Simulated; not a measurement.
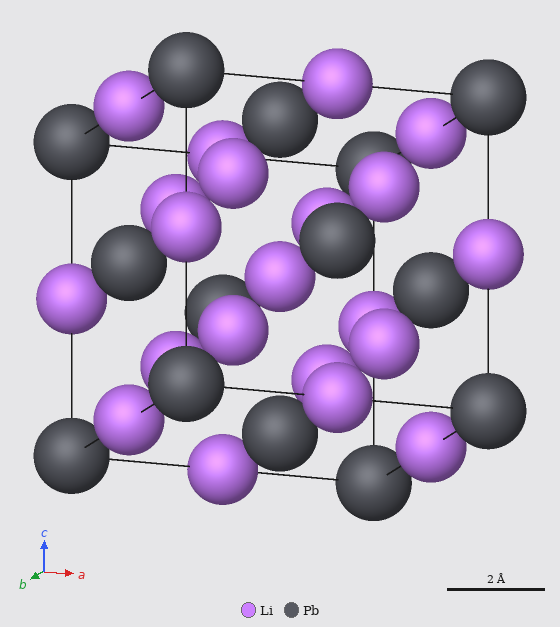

This is a symmetric starting cell of Li3Pb. A spheres-only model of the conventional cell (4 times the calculation's cell), seen from a free direction. Lengths and directions refer to the drawn axes.

Theory: DFT PBE, scalar-relativistic, plane waves, PAW. Settings: plane-wave cutoff 420 eV; k-point mesh 12 × 12 × 12; occupations gaussian; smearing width 0.1 eV; no spin polarisation.

The variant: All lengths are scaled by −3.2 % (volume −9.4 %), the atoms keeping their fractional coordinates. No relaxation follows. The starting cell wasn't computed here and needn't be at equilibrium, so pressure and forces aren't due to the change alone.

Q: Predict the response.

A: The pressure is 3.3 GPa (not all of it need come from the change, since the unchanged cell can be under pressure at this level too). All forces vanish by symmetry. Some distances before and after: Li–Pb 3.344 → 3.236 Å, Li–Pb 2.896 → 2.802 Å, Li–Li 2.896 → 2.802 Å. The space group stays Fm-3m (No. 225).

The changed structure in the same view:

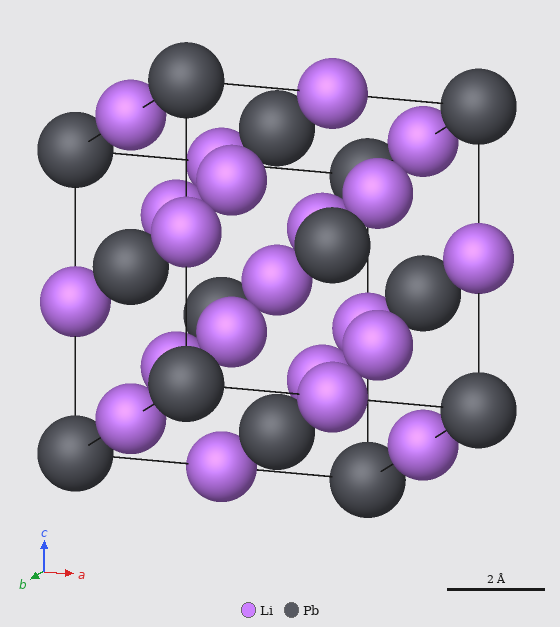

The PBE single point behind this (4 atoms in its input) took 5.1 s of wall time on one thread (processor not recorded). Command: `dft run input.yaml --threads 1 --pin off --max-ram 1331MiB --backend cpu --events-out ev --progress --plain --runs-dir out`. The program was a development build.
